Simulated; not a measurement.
**Single-point calculation, with input and output: Ti2O3 (part 2 of 2)**

Ti2O3 (R-3c, 10 atoms in the cell); DFT r2SCAN+U, scalar-relativistic, plane waves, PAW, Ueff = 4 eV on Ti d, spin-polarised; cutoff 500 eV, 6×6×6 k-mesh, Gaussian smearing of 0.1 eV, collinear spins. The structure derives from an entry of the Crystallography Open Database.

Geometry of the input (Å; fractional positions):
```
2.5745  1.4864  4.5473
-2.5745  1.4864  4.5473
0.0000  -2.9728  4.5473
Ti 0.8450  0.8450  0.8450
Ti 0.6550  0.6550  0.6550
Ti 0.1550  0.1550  0.1550
Ti 0.3450  0.3450  0.3450
O  0.0670  0.4330  0.7500
O  0.7500  0.0670  0.4330
O  0.4330  0.7500  0.0670
O  0.9330  0.5670  0.2500
O  0.2500  0.9330  0.5670
O  0.5670  0.2500  0.9330
```

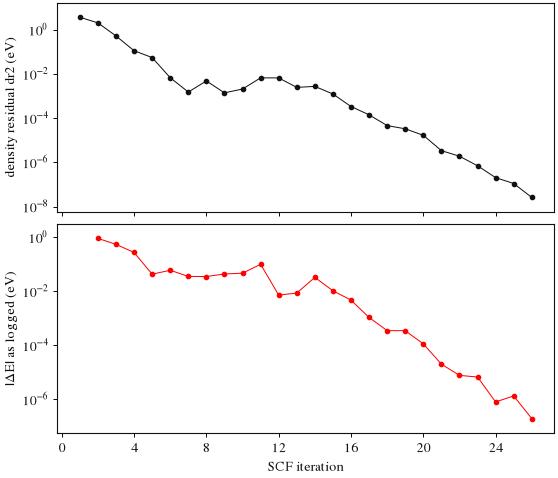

Convergence of the self-consistent field: density residual dr2 and size of the energy change against the SCF iteration. The residual falls unevenly and jumps up by a factor of two or more 2 times on the way down.

```
this state was not tested for a lower state beside it, because the mixer in use, unlike msr1, does not test its closes by its own steps (another_mixer; see scf.mixing.algorithm and scf.lower_state_search)
SCF converged after 26 iterations
Magnetization: 4.0000 μB (44.0000 up, 40.0000 down)
Absolute magnetization: 4.8340 μB (∫|ρ↑−ρ↓|, with the PAW one-centre terms)
Spin contamination: 0.0982 ħ² per cell (⟨S²⟩ above its minimum at these occupations)
Per-site moments (μB) at R_I (Å): [(0.7483493150309768, 0.8304548260602136), (0.7483493150309767, 0.8304548260602138), (0.7483493150309767, 0.8304548260602133), (0.7483493150309769, 0.8304548260602134), (-0.06415985583226086, 0.8304548260602134), (-0.06415985583226054, 0.8304548260602133), (-0.06415985583226072, 0.8304548260602133), (-0.0641598558322608, 0.8304548260602138), (-0.06415985583226062, 0.8304548260602138), (-0.06415985583226066, 0.8304548260602136)]
Free energy (F): -13431.277390 eV
Harris-Foulkes:  -13431.277390 eV  (|F-HF|=1.84e-8)
Internal energy: -13431.253193 eV  (E = F + TS)
E sigma→0 (E₀):  -13431.265291 eV
Entropy (-TS):   -0.024197 eV (-2.420 meV/atom)
Fermi energy:    13.162745 eV
--- Per-component energies (eV) ---
  E_band       = -704.640849
  E_kinetic    = 2160.608316
  E_local      = -5194.940228  (includes V_loc(G=0)·N_el)
  E_nonlocal   = 309.093947
  E_hartree    = 2025.056831
  E_xc         = -819.867082
  E_vxc        = -1175.322818  (∫ρ·V_xc dr)
  E_hubbard    = 12.512726  (on-site DFT+U / exact-exchange correction)
  E_vhub       = 6.518963  (the Hubbard potential's part of the band-sum identity)
  E_paw        = -5185.615293  (= ΣΔE_a)
  E_vpaw       = -937.866781  (= ΣTr[D̂ρ^β])
  E_aug_tail   = 0.006495  (compensation charges beyond the density's cutoff)
  E_vtau       = 77.149810  (kinetic-family band-sum trace: ∫τ·v_τ [+ j·A + Jᵃ·Aᵃ] dr)
  E_ewald      = -6736.903432
  E_core_change = -1.205474  (= ΣΔE_core)
  E_smearing   = -0.024197  (= −TS)
  E_closure    = -0.000000  (closes the sum)
  Σ components = -13431.277390   (vs F -13431.277390, Δ=0.00e0)
--- Forces (eV/Å), atoms counted from 1 ---
  atom   1  Ti    -0.00000000    -0.00000000     1.82713702
  atom   2  Ti    -0.00000000     0.00000000    -1.82713702
  atom   3  Ti     0.00000000     0.00000000    -1.82713702
  atom   4  Ti     0.00000000    -0.00000000     1.82713702
  atom   5  O     -0.40747719     0.00000000     0.00000000
  atom   6  O      0.20373860    -0.35288560     0.00000000
  atom   7  O      0.20373860     0.35288560    -0.00000000
  atom   8  O      0.40747719    -0.00000000     0.00000000
  atom   9  O     -0.20373860     0.35288560    -0.00000000
  atom  10  O     -0.20373860    -0.35288560     0.00000000
  max |Σ_I F_I| component: 2.23e-16 eV/Å
--- Stress (GPa, compression-positive) ---
        0.852296      -0.000000       0.000000
       -0.000000       0.852296      -0.000000
        0.000000      -0.000000      21.191255
  P = ⅓ Tr σ = 7.6319 GPa (76.319 kbar)
--- Band table (eV; the first three rows and the last of 64) ---
  k-point 0 ↑: bands = ["-48.2827", "-48.2233", "-48.1882", "-48.1487", "-23.8954", "-23.7352", "-23.6145", "-23.6145", "-23.4951", "-23.4951", "-23.3277", "-23.3277", "-23.3223", "-23.3223", "-23.2529", "-23.2305", "-8.7007", "-7.4522", "-7.4522", "-7.1177", "-7.1177", "-7.0152", "5.0769", "5.5235", "5.5235", "6.0972", "6.0972", "6.2287", "6.8064", "6.8064", "7.3159", "7.3159", "7.3462", "7.4776", "8.3535", "8.8110", "8.8110", "9.3357", "9.3357", "9.6253", "12.4825", "12.5122", "12.5122", "13.0047", "13.0047", "13.3417", "13.3417", "13.6213", "14.2801", "14.2801", "15.2897", "15.7895", "16.3647", "16.3647"]
  k-point 1 ↑: bands = ["-48.2784", "-48.2265", "-48.1854", "-48.1516", "-23.8837", "-23.7431", "-23.6109", "-23.6092", "-23.5121", "-23.4805", "-23.3502", "-23.3256", "-23.3201", "-23.3158", "-23.2542", "-23.2312", "-8.5818", "-7.4538", "-7.4352", "-7.1929", "-7.1528", "-7.0582", "5.1576", "5.6096", "5.6495", "5.8368", "6.0051", "6.4206", "6.8664", "6.9608", "7.0434", "7.1716", "7.5167", "7.9127", "8.2382", "8.7617", "8.7972", "8.8973", "9.1592", "9.4786", "12.4600", "12.4752", "12.7334", "13.0661", "13.1532", "13.2025", "13.4296", "13.8136", "14.1470", "14.1845", "15.2363", "15.7373", "16.4096", "16.5337"]
  k-point 2 ↑: bands = ["-48.2665", "-48.2360", "-48.1783", "-48.1592", "-23.8507", "-23.7675", "-23.6007", "-23.5867", "-23.5464", "-23.4702", "-23.3875", "-23.3296", "-23.3074", "-23.3035", "-23.2549", "-23.2389", "-8.2633", "-7.5105", "-7.3844", "-7.3544", "-7.2357", "-7.1671", "5.2883", "5.6841", "5.8716", "5.8787", "5.9878", "6.5547", "6.8693", "6.9581", "7.0665", "7.3569", "7.4200", "7.8184", "8.2367", "8.2598", "8.6403", "8.6580", "8.9878", "9.3020", "12.4483", "12.4537", "13.0559", "13.0916", "13.2425", "13.3062", "13.6935", "13.8907", "13.9835", "14.0214", "15.2027", "15.5764", "16.5540", "16.8291"]
  k-point 31 ↓: bands = ["-47.0222", "-47.0222", "-46.9362", "-46.9362", "-22.5299", "-22.5299", "-22.3487", "-22.3487", "-22.3487", "-22.3487", "-22.0642", "-22.0642", "-22.0642", "-22.0642", "-22.0335", "-22.0335", "-7.9744", "-7.9744", "-7.3801", "-7.3801", "-7.3801", "-7.3801", "6.3680", "6.3680", "6.3680", "6.3680", "6.4351", "6.4351", "7.0962", "7.0962", "7.1614", "7.1614", "7.1614", "7.1614", "8.4726", "8.4726", "8.6671", "8.6671", "8.6671", "8.6671", "15.5225", "15.5225", "16.1920", "16.1920", "16.1920", "16.1920", "16.5705", "16.5705", "16.5705", "16.5705", "16.8182", "16.8182", "17.8956", "17.8956"]
Occupation matrices written to [file]
--- Löwdin populations: 10 sites ---
  site symbol       q [e]    m [muB]
     0     Ti     10.6875     1.1148
     1     Ti     10.6875     1.1148
     2     Ti     10.6875     1.1148
     3     Ti     10.6875     1.1148
     4      O      6.8204    -0.0834
     5      O      6.8204    -0.0834
     6      O      6.8204    -0.0834
     7      O      6.8204    -0.0834
     8      O      6.8204    -0.0834
     9      O      6.8204    -0.0834
  spilling = 0.003901 (of n_electrons = 84.000000)
```

File populations.tsv:
```
# site	symbol	l	j	q_up	q_dn
# orbitals = lowdin
# n_electrons = 84.000000
# spilling = 0.003901
# projection_atom_Ti: [Ne] 3s2 3p6 3d2 4s2
# projection_atom_O: [He] 2s2 2p4
0	Ti	0_3S	-	0.961980	0.961671
0	Ti	0_4S	-	0.227474	0.214394
0	Ti	1_3P	-	2.994449	2.994374
0	Ti	2_3D	-	1.717244	0.615890
1	Ti	0_3S	-	0.961980	0.961671
1	Ti	0_4S	-	0.227474	0.214394
1	Ti	1_3P	-	2.994449	2.994374
1	Ti	2_3D	-	1.717244	0.615890
2	Ti	0_3S	-	0.961980	0.961671
2	Ti	0_4S	-	0.227474	0.214394
2	Ti	1_3P	-	2.994449	2.994374
2	Ti	2_3D	-	1.717244	0.615890
3	Ti	0_3S	-	0.961980	0.961671
3	Ti	0_4S	-	0.227474	0.214394
3	Ti	1_3P	-	2.994449	2.994374
3	Ti	2_3D	-	1.717244	0.615890
4	O	0_2S	-	0.875005	0.876784
4	O	1_2P	-	2.493517	2.575090
5	O	0_2S	-	0.875005	0.876784
5	O	1_2P	-	2.493517	2.575090
6	O	0_2S	-	0.875005	0.876784
6	O	1_2P	-	2.493517	2.575090
7	O	0_2S	-	0.875005	0.876784
7	O	1_2P	-	2.493517	2.575090
8	O	0_2S	-	0.875005	0.876784
8	O	1_2P	-	2.493517	2.575090
9	O	0_2S	-	0.875005	0.876784
9	O	1_2P	-	2.493517	2.575090
```

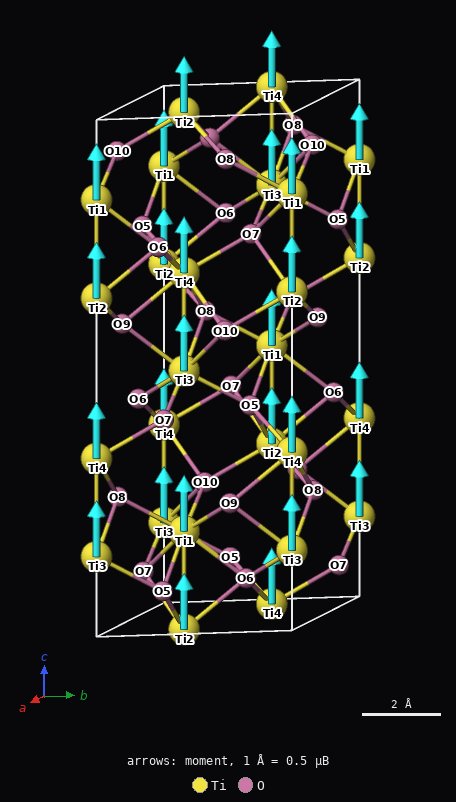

Magnetic moments of the sites as teal arrows (ball-and-stick view of the cell 3 times as large as that of the calculation, set on its symmetry axes, seen slightly off an axis; atoms are numbered from 1 in the order of the input); small moments hardly show. The run is collinear, so the axis drawn is arbitrary. Site moments: all 4 Ti atoms (0.75 μB); all 6 O atoms (−0.06 μB). They are counted near the atoms and needn't add up to the moment of the cell.

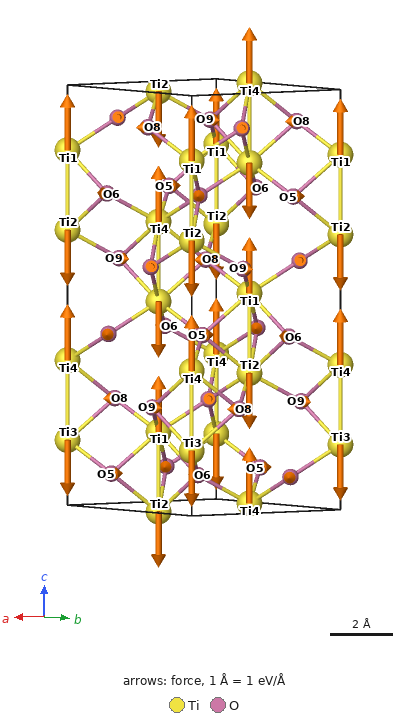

Forces on the atoms as orange arrows (ball-and-stick view of the cell 3 times as large as that of the calculation, set on its symmetry axes, seen at an oblique angle; atoms are numbered from 1 in the order of the input). The largest act on all 4 Ti atoms (1.83 eV/Å). The geometry is not a stationary point of this energy.

Summary:

- outcome: converged
- space group (tolerance 0.01 Å): R-3c (167)
- electrons treated: 84
- free energy: −13431.2774 eV
- Fermi energy: 13.163 eV
- gap on the k-point mesh: none (metallic)
- net moment of the cell: 4.00 μB
- integrated absolute moment: 4.83 μB
- pressure: 7.63 GPa
- largest force (length of the vector): 1.827 eV/Å
- wall time: 81 s (CPU time 2.6 min)
- peak memory: 1.1 GiB

Remarks:

The electronic state found may not be the lowest one. Notes on the run: no lower state was ruled out.

Hardware used: 2 threads of Arm Neoverse V1. The host was shared with other jobs. The program was a development build.
